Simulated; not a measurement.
Input file:

```
crystal:
  lattice:
    - [2.0936564891, 1.2087731376, 10.4340296434]
    - [-2.0936564891, 1.2087731376, 10.4340296434]
    - [0.0, -2.4175462751, 10.4340296434]
  atoms:
    - { symbol: Bi, position: [0.3818060876, 0.3818060876, 0.4231703423] }
    - { symbol: Bi, position: [0.6181939124, 0.6181939124, 0.5768296577] }
    - { symbol: Se, position: [0.0, 0.0, 0.0] }
    - { symbol: Se, position: [0.2315705382, 0.2315705382, 0.1999502841] }
    - { symbol: Se, position: [0.7684294618, 0.7684294618, 0.8000497159] }
basis:
  ecutwfc: 420
kpoints:
  mp_grid: { grid: [6, 6, 6] }
hamiltonian:
  xc: pbe
scf:
  occupations: { method: gaussian, width: 0.05 }
output:
  forces: true
  stress: true
  eigenvalues: true
  write_density: true
  write_potential: true
  elf: true
  volumetric_format: npy
```

Run with:

```sh
dft run input.yaml --threads 2 --pin off --max-ram 5120MiB --backend cpu --events-out ev --progress --plain --runs-dir out
```

Below, planes, directions and counts refer to the conventional cell (a = 7.25 Å, b = 4.19 Å, c = 10.71 Å, α = 90.00°, β = 103.05°, γ = 90.00°).

Space group C2/m.

Method: DFT PBE, scalar-relativistic, plane waves, PAW.

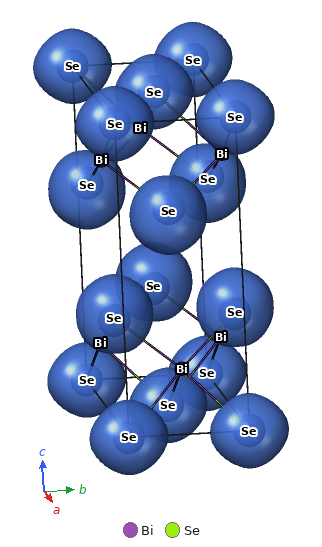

Bi$_{2}$Se$_{3}$. Isosurface of the electron localisation function at 0.65 (blue), seen slightly off an axis. Core shells and regions of very low density are left out. Sticks mark near contacts.

Q: Describe the localisation domains.

A: The ELF exceeds this value in six regions wrapped around Se (the valence shell of each), counted in one cell of 10 atoms. Any copies at cell faces, edges or corners count once.

Values along some short contacts:
Bi–Se (2.87 Å): the ELF is about 0.45 at the midpoint and 0.35 at its lowest between the atoms. Bi–Se (3.03 Å): the ELF is about 0.35 at the midpoint.

Timing: the PBE single point behind this (5 atoms in its input) took 17 s of wall time on 2 threads of virtual AMD Turin (Zen 5), with a peak memory of 0.69 GiB. The host was shared, so the time is rough. The program was a development build.
